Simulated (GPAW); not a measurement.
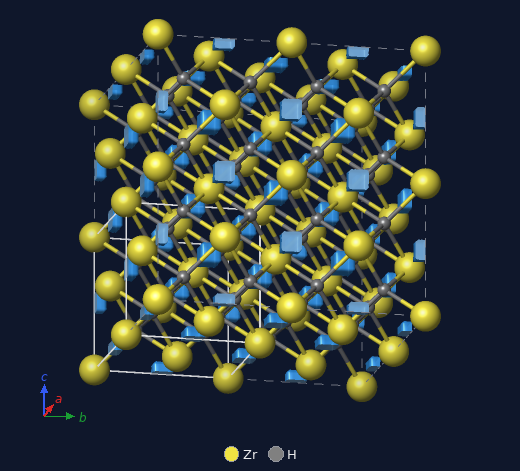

The blue surface encloses the points that the centre of a probe sphere of radius 0.30 Å can occupy in ZrH2 (Fm-3m), computed on a grid of about 0.13 Å (2×2×2 cells shown, view from a free direction; pale faces close the region where the box cuts it).

The atoms' radii are covalent radii (Cordero): Zr 1.75 Å, H 0.31 Å.

Origin of the cell: a cell listed in the Materials Project, as set up for an electronic-structure calculation.

```cif
data_structure
_symmetry_space_group_name_H-M 'Fm-3m'
_symmetry_Int_Tables_number 225
_cell_length_a 4.8185
_cell_length_b 4.8185
_cell_length_c 4.8185
_cell_angle_alpha 90.000
_cell_angle_beta 90.000
_cell_angle_gamma 90.000
_cell_volume 111.87
loop_
_atom_site_label
_atom_site_type_symbol
_atom_site_symmetry_multiplicity
_atom_site_Wyckoff_symbol
_atom_site_fract_x
_atom_site_fract_y
_atom_site_fract_z
_atom_site_occupancy
Zr1 Zr 4 a 0.00000 0.00000 0.00000 1
H1 H 8 c 0.25000 0.75000 0.75000 1
```

Q: Do these regions connect?

A: They are isolated pockets that do not connect across cells.

Q: What share of the cell can the probe's centre reach?

A: About 1.6 % of the volume (1.8 Å³ of 111.9 Å³).

Q: Give the largest included and the largest free sphere.

A: The largest sphere that fits anywhere has a diameter of 1.32 Å; the largest that can travel through the crystal, about 0.2 Å.

Q: How does the connectivity change as the probe shrinks?

A: Below a radius of about 0.12 Å the space forms a three-dimensional network. These are grid estimates, good to about 0.05 Å.

The PBE single point behind this (3 atoms in its input) took 12 s (wall time) on one thread of Arm Neoverse V1. The host was shared with other jobs, which can slow a run.
